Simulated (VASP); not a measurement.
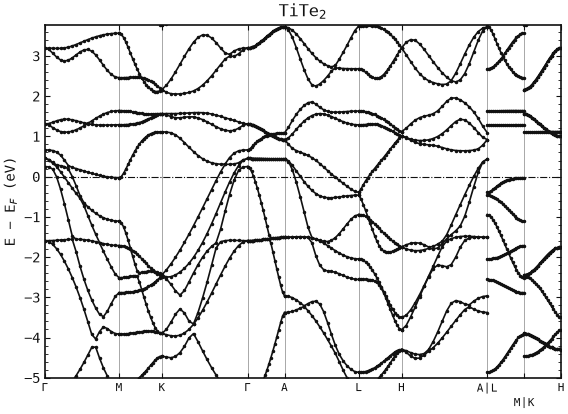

Describe the figure.

Band structure of CdI2-type TiTe₂, space group P-3m1 (No. 164), 3 atoms in the cell (a = 3.698 Å, c = 6.424 Å (hexagonal axes)). VASP 6.6.1; PBEsol, VASP PAW PBE potentials, release 64 (Ti_sv, Te), no spin polarisation, no spin-orbit coupling, 9×9×6 k mesh, 520 eV cutoff, Gaussian smearing of 0.02 eV. Energies are counted from the Fermi level.

A metal: 4 bands cross the Fermi level along this path. At A the nearest levels lie 1.51 eV below and 0.44 eV above the Fermi level.

The PAW data sets were made with another functional. Spin-orbit coupling is left out, which matters for Te. The cell was derived from a database entry in an earlier step, so it needn't be the measured one.

Timing: the PBEsol band structure behind this (3 atoms in its input) took 4.4 min of wall time on one MPI rank of Intel Xeon Platinum 8488C (Sapphire Rapids). Launch command: `mpirun -np 1 vasp_std > vasp.out`. The host was shared, so the time is rough.
